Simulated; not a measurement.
```xyz
9
Lattice="3.1600 0.0000 0.0000 -1.5800 2.7366 0.0000 0.0000 0.0000 18.4500" Properties=species:S:1:pos:R:3 pbc="T T T"
Mo    0.0000    0.0000    0.0000
Mo    1.5800    0.9122    6.1499
Mo    0.0000    1.8244   12.3001
S     0.0000    1.8244    1.5437
S     0.0000    0.0000    7.6937
S     1.5800    0.9122   13.8436
S     0.0000    0.0000    4.6125
S     1.5800    0.9122   10.7624
S     0.0000    1.8244   16.9126
```

Space group R3m.

The calculation used an electronic-structure code, Kohn-Sham DFT of a periodic cell, HSE06, built-in PAW.

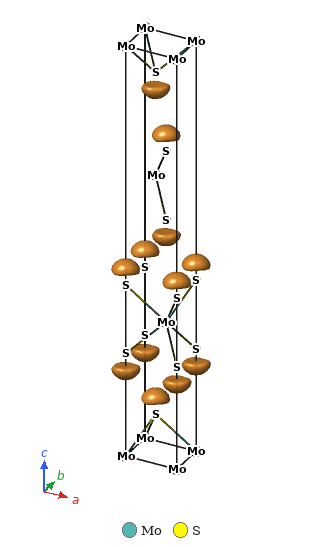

MoS$_{2}$. Isosurface of the ELF at 0.9 (orange), seen slightly off an axis. Core shells and regions of very low density are left out. Sticks mark near contacts.

Core electrons are frozen (PAW), and the valence fields are smoothed inside the atomic spheres.

**Where are the electrons localised?**

At this value the surface marks out six lobes on S, pointing away from the bonds (lone pairs), counted in one cell of 9 atoms. Any copies at cell faces, edges or corners count once.

Values along some short contacts:
Mo–S (2.39 Å): the ELF peaks at about 0.85 in the valence shell of S, 0.8 Å from its nucleus, and is about 0.50 at the midpoint.

Cost: the HSE06 band structure behind this (3 atoms in its input) took 2.5 min on one NVIDIA H100 GPU, with 2 threads of AMD EPYC 7R13 (Zen 3). The host was shared, and the program was a development build.
